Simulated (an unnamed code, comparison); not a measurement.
System: Pd₃Bi₂Se₂ (monoclinic parkerite-type), space group C2/m (No. 12).

How it was computed, with the unnamed code: density functional and related methods for the ideal system with static nuclei, beside a published experiment.

- measurement temperature: 296 K
- method: PBE+D3(BJ)
- wave cutoff: 420 eV
- k mesh: 6x6x6

The measurement: single-crystal XRD; bulk crystal.

Describe the result: the comparison of calculated and measured values of the lattice constant. The cases: a; b; c.

The mean deviation, computed less measured, is −0.03 Å and the mean absolute deviation 0.03 Å; every computed value is too low. The largest miss is that of b: 8.37 computed against 8.43 Å measured. The values, computed (measured): a 11.74 (11.74); b 8.37 (8.43); c 8.39 (8.42).

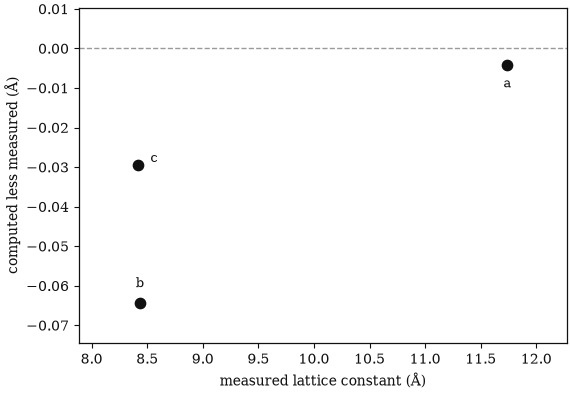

The deviations are plotted against the measured values.

Notes kept with the whole set of runs made for this paper; some concern runs or levels that aren't shown here:
- Cells, moduli and phonons were computed without spin-orbit coupling.

Run times: 6 of the runs behind this (unnamed code; inputs of 14 atoms) took 11 s to 5.7 min of wall time each (median 3.9 min), on 8 threads of Arm Neoverse V1. For example: PBE single point, 11 s; PBE+D3(BJ) cell relaxation, 3.9 min. Each time covers all that its run computed. The hosts were shared, so the times are rough. The unnamed code was a development build.
